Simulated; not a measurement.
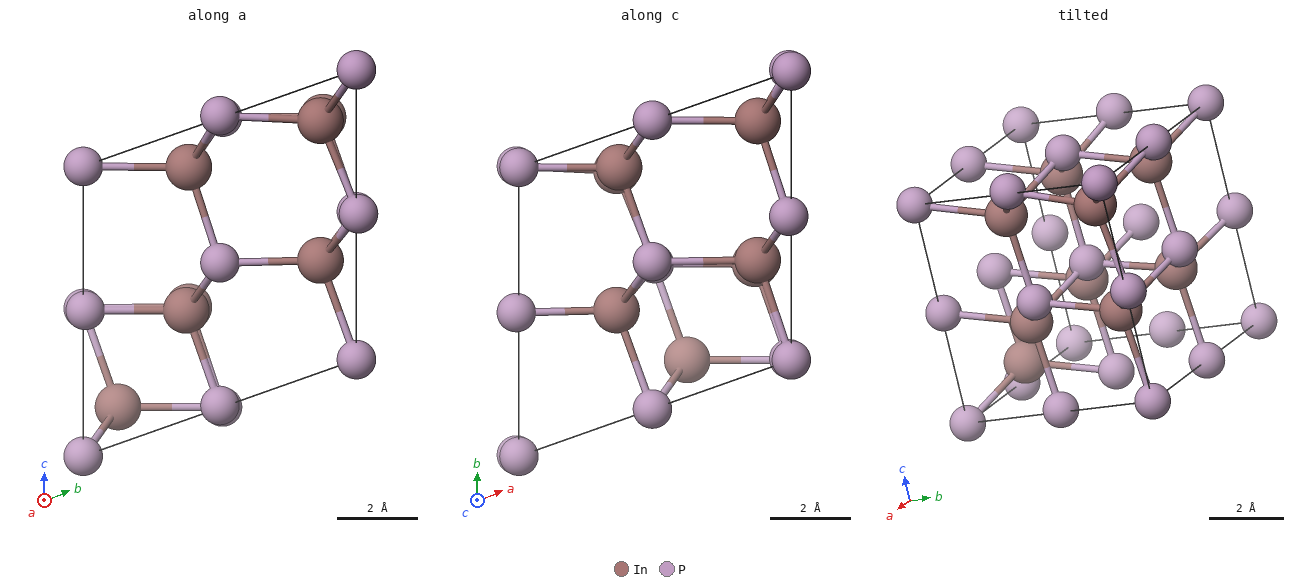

Figure: ball-and-stick view along the a axis, along the c axis and slightly off an axis. Lines trace the edges of the simulation cell. Cell: a = 8.428 Å, b = 8.428 Å, c = 8.428 Å, α = 60.00°, β = 60.00°, γ = 60.00°.

The solid is In$_{9}$P$_{8}$. One cell contains 9 In, 8 P, 17 atoms in all. Each In atom has four P in a tetrahedral arrangement at about 2.5 to 2.7 Å around it. Some metal-metal contacts may not be counted. The bonds build a three-dimensional framework.

Source of the structure: a structure listed in the Materials Project, repeated into a supercell with a point defect put in. Later steps of the study changed the cell or its atoms. The atoms were relaxed in a fixed cell with the program, DFT PBE, scalar-relativistic, plane waves, PAW.

Cost: the PBE relaxation behind this (17 atoms in its input) took 1.7 min of wall time on 4 threads of Intel Xeon 6975P-C (Granite Rapids), with a peak memory of 1.7 GiB. The host was shared, and the program was a development build.
